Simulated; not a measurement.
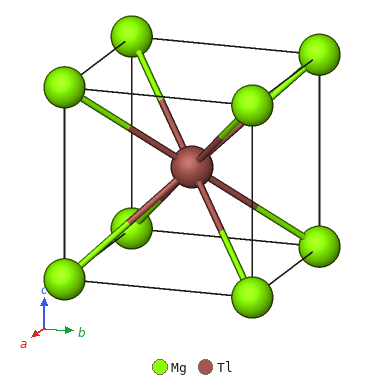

System: MgTl, space group Pm-3m (No. 221). The picture shows the conventional cell.

The given structure:
```
Mg Tl
1.0
     3.63500    0.00000    0.00000
     0.00000    3.63500    0.00000
     0.00000    0.00000    3.63500
Mg Tl
1 1
Direct
  0.00000 0.00000 0.00000
  0.50000 0.50000 0.50000
```

Calculation: periodic Kohn-Sham DFT of a crystal at fixed atoms, scaled to the stated factor times the given cell; pressure positive in compression. Level: LDA, no spin-orbit coupling.

method frozen-core PAW; relativity scalar; k mesh 9×9×9; occupations Fermi–Dirac; smearing width 0.05 eV; wave cutoff 420 eV; PAW set soft_2.

V(given) is 24.02 Å³/atom.

Describe the result: the pressure against V/V(given). The V/V(given) takes the values 0.94, 0.98, 1.00, 1.01, 1.04.

The pressure falls from 0.057 GPa at V/V(given) 0.94 to −3.646 GPa at 1.04. The volume at zero pressure from a fit of the pressures is 22.6 Å³/atom. The bulk modulus from that fit is 45.6 GPa.

```csv
V/V(given),pressure (GPa)
0.94,0.057
0.98,-1.698
1.00,-2.429
1.01,-2.763
1.04,-3.646
```

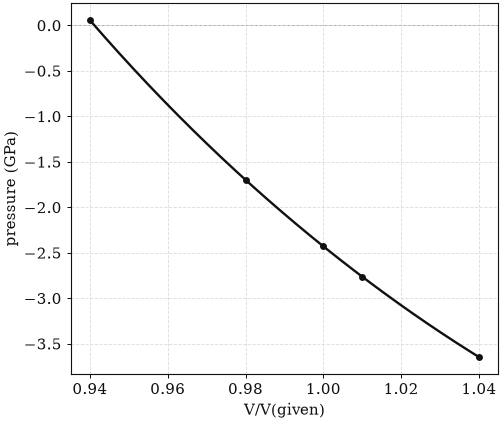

Keep in mind: PAW files made with PBE; no spin-orbit coupling on heavy atoms.

Time and hardware: 5 timed runs behind this (inputs of 2 atoms) needed 2.6 to 14 s of wall time each (median 2.7 s), on one thread of Intel Xeon Platinum 8488C (Sapphire Rapids). Launch command: `dft run input.yaml --threads 1 --pin off --max-ram 3072MiB --backend cpu --events-out ev --progress --plain --runs-dir out`. The hosts were shared with other jobs. The program was a development build.
